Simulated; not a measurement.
Zr₈SiS₁₈ (cell charge −1, with a compensating background) (cell with a defect)

```
Si Zr S
1.0
     5.52781    3.19148    6.75791
    -5.52781    3.19148    6.75791
     0.00000   -6.38297    6.75791
Si Zr S
1 8 18
Cartesian
  -1.8399 -3.1892 6.7579
  1.8460 3.1812 13.5187
  1.8350 -3.1953 6.7553
  0.0017 -6.3717 6.7551
  -0.0104 -0.0221 6.7573
  0.0114 0.0056 13.5181
  -1.8367 3.1903 6.8324
  -1.8436 3.1948 13.4399
  1.8591 -3.1659 13.5154
  -0.0234 -2.1378 12.0913
  -1.8387 1.0499 12.0318
  3.6944 -1.9763 12.1715
  1.8194 1.0799 5.2817
  1.9855 0.9837 12.1812
  -3.6519 -2.1445 12.0845
  0.0164 4.2624 12.0321
  -0.1247 -2.2073 5.4130
  -1.8433 1.0927 5.3337
  -1.8458 -1.2134 8.1026
  -3.6961 2.1226 8.2414
  1.8711 -1.0514 8.1815
  -0.1379 -4.1734 8.0919
  0.0285 2.1138 8.2330
  -0.0286 2.1463 14.9467
  -1.8416 -1.0482 14.9990
  3.6911 2.1004 8.1815
  1.9721 -0.9819 14.8598
```

Spin-polarised.

The calculation used DFT PBE, scalar-relativistic, plane waves, PAW.

The density is the valence pseudo-density of a PAW calculation; it isn't the true density close to the nuclei.

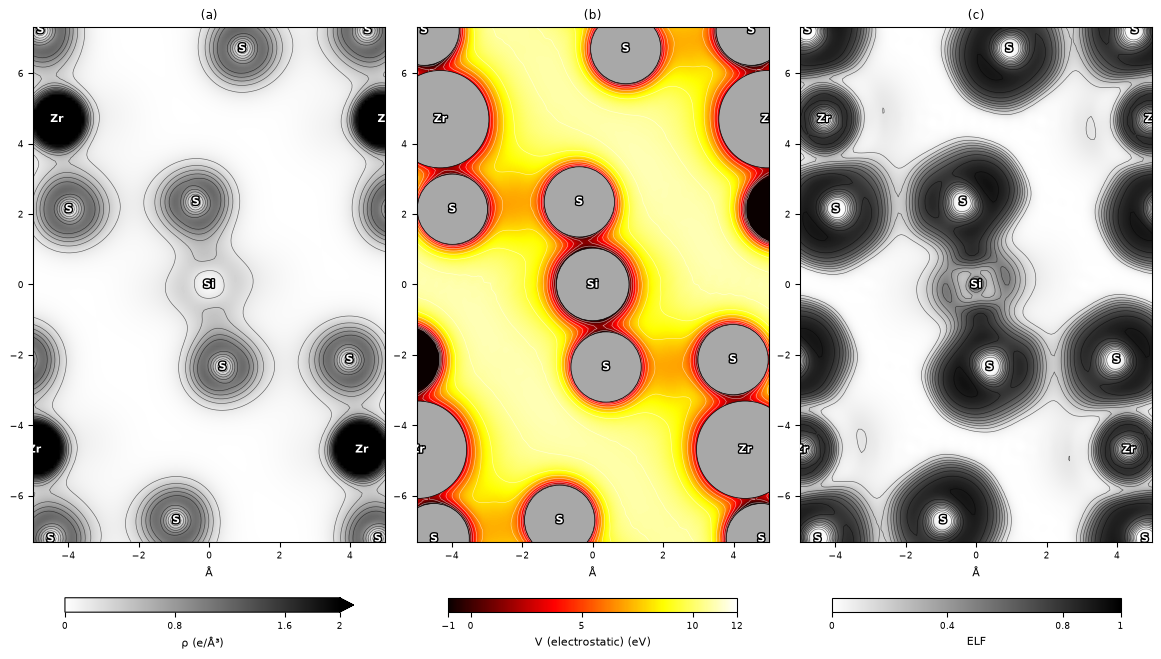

Figure 1. (a) valence electron density; (b) electrostatic potential energy of an electron; (c) electron localisation function on the (101̄) plane of the calculation cell. Grey discs cover the atomic cores in the potential map.

**What do the fields say about this system?**

The section cuts through Si, Zr and S sites. Si–S (2.38 Å): ρ is about 0.55 e/Å³ halfway; the ELF peaks at about 0.85 between the atoms. Zr–S (2.58 Å): ρ at the midpoint is about 0.43 e/Å³; the ELF peaks at about 0.85 in the valence shell of S, 0.8 Å from its nucleus, and is about 0.40 at the midpoint. Between the atoms the lowest density in this plane is 0.003 e/Å³. The features right at Zr lie inside the PAW spheres, where the map follows smoothed inner orbitals and isn't to be read closely. Outside the cores the potential energy rises away from the atoms and is highest about 2.1 Å from the nearest atoms; its zero is arbitrary.

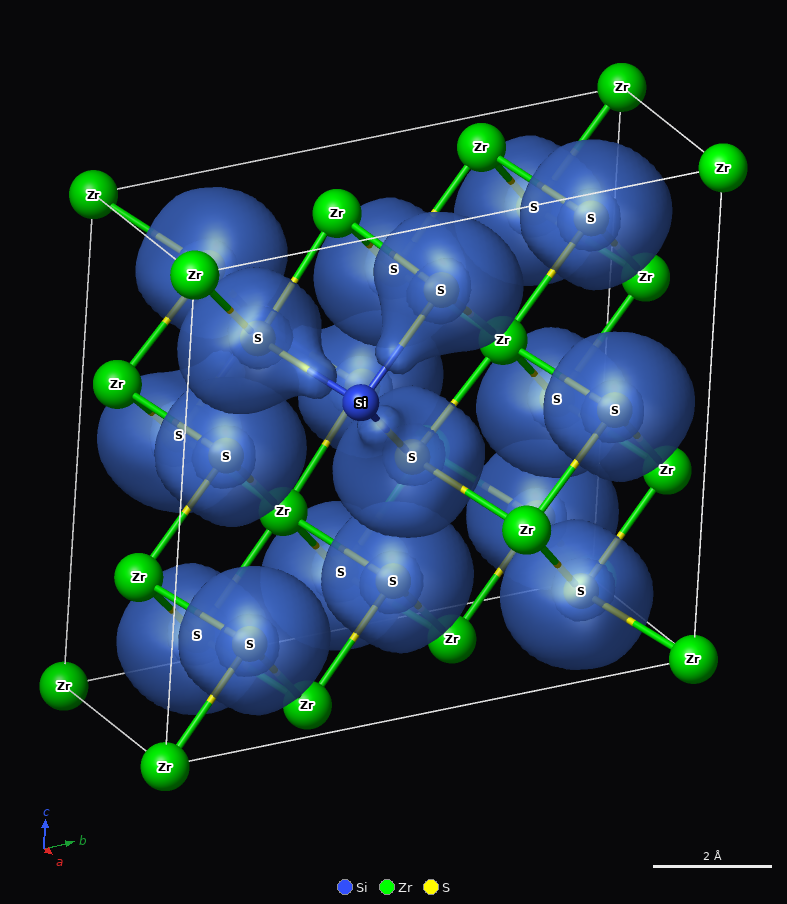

Figure 2. Isosurface of the electron localisation function at 0.7 (blue), seen slightly off an axis. Core shells and regions of very low density are left out. Sticks mark near contacts.

**Where are the electrons localised?**

The ELF exceeds this value in six regions on S in which the atom's valence shell and bonds are merged and twelve regions wrapped around S (the valence shell of each), counted in one cell of 27 atoms. Regions shared between cells count once. Along the contacts the grid gives the following. Zr–S (2.57 Å): the ELF peaks at about 0.85 in the valence shell of S, 0.8 Å from its nucleus, and is about 0.40 at the midpoint.

**Does the calculation give a band gap?**

It has no gap at the Fermi level in this calculation.

The PBE relaxation behind this (27 atoms in its input) took 2.6 min of wall time on 4 threads of Intel Xeon Platinum 8488C (Sapphire Rapids), with a peak memory of 2.3 GiB. Command: `dft run input.yaml --threads 4 --pin off --max-ram 10240MiB --backend cpu --events-out ev --progress --plain --runs-dir out`. The host was shared, and the program was a development build.
